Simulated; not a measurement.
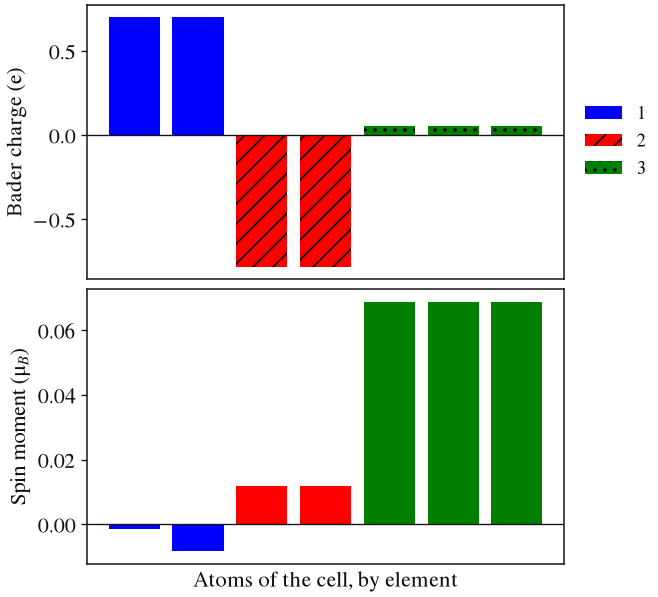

Bader charges of the atoms (positive: electrons lost), with their spin moments below.

System: Ni₃Sn₂S₂, space group R-3m, 7 atoms in the cell.

Method: DFT with r2SCAN, PAW plane waves, U = 2.5 eV, J = 0.75 eV on Ni d, spin-polarised, 5×5×5 k mesh, 500 eV cutoff, Methfessel-Paxton smearing of 0.017 eV.

Question: Which number is which element?

Answer: 1 is Sn; 2 is S; 3 is Ni. The Bader charges are Sn +0.70 e, Ni +0.05 e and S −0.78 e.

The atoms aren't at rest in this cell (largest force 1.0 eV/Å), so the relaxed material can differ. Some starting moments didn't survive the run.

Cost: the run behind this (7 atoms in its input) took 4.4 min on one thread (processor not recorded). The program was a development build.
